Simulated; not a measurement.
Consider HfTe3.

```yaml
crystal:
  lattice:
    - [0.00000, -3.98451, 0.00000]
    - [-5.94675, 0.00000, 0.00000]
    - [1.41911, 0.00000, -10.32160]
  atoms:
    - { symbol: Hf, position: [0.74100, 0.28372, 0.16104] }
    - { symbol: Hf, position: [0.26001, 0.70658, 0.83913] }
    - { symbol: Te, position: [0.74879, 0.90028, 0.67447] }
    - { symbol: Te, position: [0.24616, 0.09197, 0.32962] }
    - { symbol: Te, position: [0.75231, 0.75733, 0.04858] }
    - { symbol: Te, position: [0.25380, 0.23551, 0.95160] }
    - { symbol: Te, position: [0.74471, 0.43716, 0.68098] }
    - { symbol: Te, position: [0.24997, 0.55885, 0.31390] }
```

Space group P1; a structure from a database of computed crystals, not necessarily the ambient phase; changed on purpose from its base cell (atoms moved at random by about 0.05 A); not relaxed (largest force 0.4 eV/Å); computed pressure about −2 GPa in this cell.

These are results of Kohn-Sham DFT of a periodic cell, PBEsol, built-in PAW, not measurements.

### What can the converged valence pseudo-density and electron localisation function tell about the bonding?

Hf–Te (3.00 Å): ρ is about 0.3 e/Å³ halfway; the ELF peaks at about 0.70 in the valence shell of Te, 1.3 Å from its nucleus, and is about 0.55 at the midpoint.

### Does the calculation make it a metal, or give it a gap?

It has no gap at the Fermi level at this level of theory.

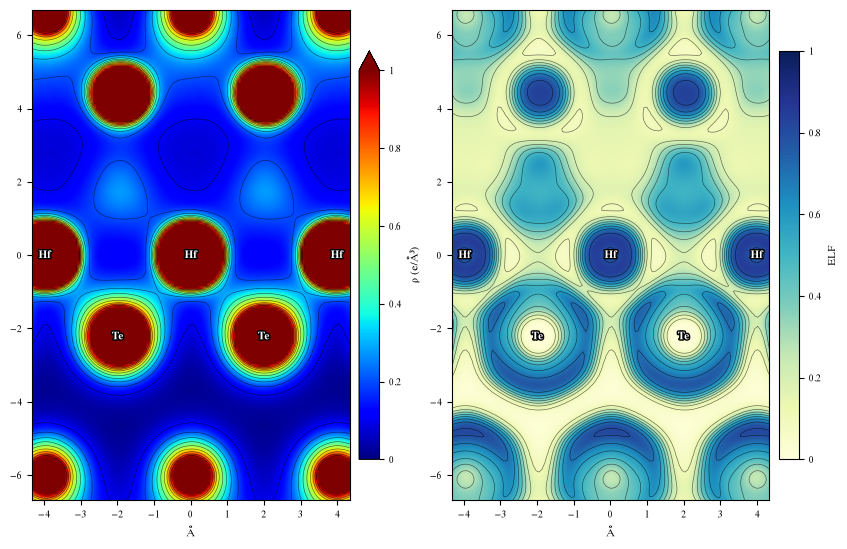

Computed valence pseudo-density and electron localisation function on the (011) plane of the conventional cell, in this order. Atoms just off the plane (Hf, 0.5 Å away and Te, 0.6 Å away) can leave unmarked features too.

The density is the valence pseudo-density of a PAW calculation; it isn't the true density close to the nuclei.

Time and hardware: the PBEsol single point behind this (8 atoms in its input) took 37 s (wall time) on 4 threads of Arm Neoverse V2, with a peak memory of 1.2 GiB. Command: `dft run input.yaml --threads 4 --pin off --max-ram 11264MiB --backend cpu --events-out ev --progress --plain --runs-dir out`. The host was shared, so the time is rough. The program was a development build.
